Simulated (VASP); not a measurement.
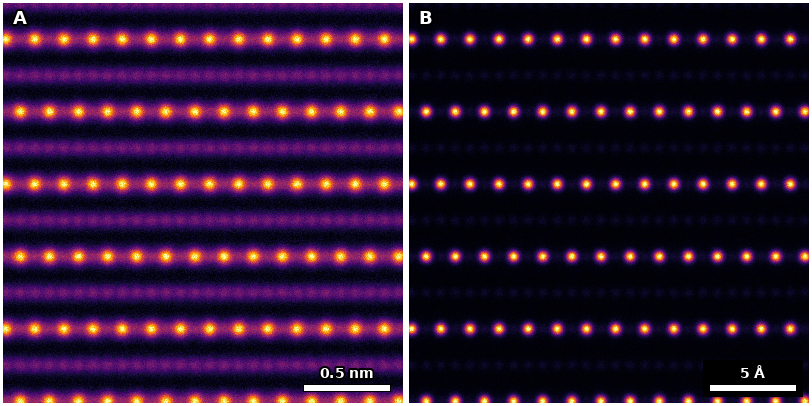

Two simulated images of the same area of TaAl3 (I4/mmm, No. 139) along [210], with a probe of 0.50 Å. One is incoherent Z contrast (Z^1.7 per atom), the other the projected potential of neutral atoms blurred by the probe (iDPC-like, thin sample). Brightness is counted from the darkest point of the image. Shot noise was added. Atomic positions: an entry of the Crystallography Open Database, as set up for an electronic-structure calculation.

> Which panel is which, and how can one tell?

B is the Z-contrast image and A the potential image. The columns of 1 Al per repeat reach about 6 % of the brightest peak (1 Ta) in B but about 33 % in A, mainly since the potential grows much more slowly with atomic number. The Al columns show clearly in A alone.

Run time: the PBE single point behind this (4 atoms in its input) took 92 s of wall time on one MPI rank of AMD EPYC 9R45 (Zen 5). Command: `mpirun -np 1 vasp_std > vasp.out`. The host was shared with other jobs, which can slow a run.
